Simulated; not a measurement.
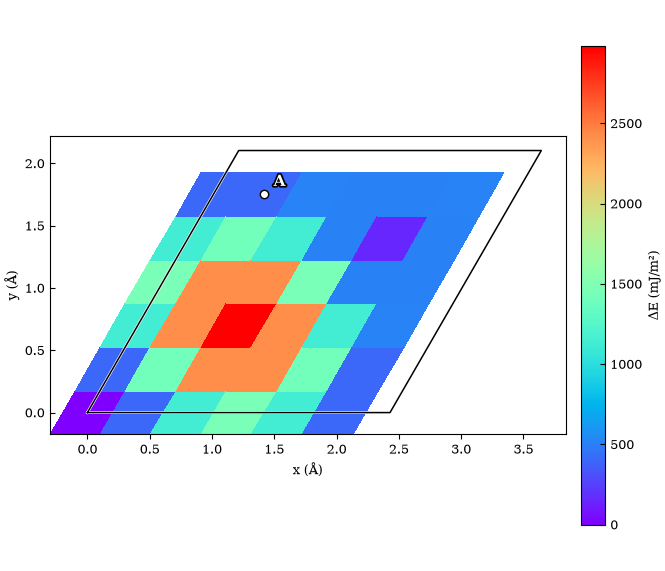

Co (P6_3/mmc, No. 194; 6 atoms in the cell). 
- Gamma surface: rigid slide across a plane, one fault a cell; the plane is (0 0 1) of the conventional cell.
- Places are given modulo a cell vector. The map is drawn in real space over the plane of the slide.
- Nothing is relaxed (rigid halves, spacing across the cut fixed).
- Grid: 6 × 6 points; 10 points were computed and 26 follow by symmetry.
- Energies: mJ/m², counted from the lowest grid point.
- The magnetic moment jumps between some neighbouring points. The electronic state followed may not be the lowest one.
- Computed with DFT LDA, scalar-relativistic, plane waves, PAW. Settings: cutoff 520 eV, k-mesh 20×20×4 in the order of the run's cell vectors, gaussian smearing 0.15 eV, spin-polarised.

The picture shows one coloured cell a grid point, the outline of one cell of the plane, the point A.

**Which way does the force act at A, and how strong is it?**

A, at (1/6, 5/6) of the cell vectors, is not a stationary point. The computed force is 0.61 eV/Å in the plane, pointing up in the picture (components −0.08 and 0.60 eV/Å, for the cell of 5.11 Å², or 1900 mJ/m² for each Å).

PAW datasets: the set soft_1.

Run time: the run behind this (6 atoms in its input) took 35 min of wall time on 4 threads of Arm Neoverse V1. Command: `dft run input.yaml --threads 4 --pin off --max-ram 8192MiB --backend cpu --events-out ev --progress --plain --runs-dir out`. The host was shared with other jobs. The program was a development build.
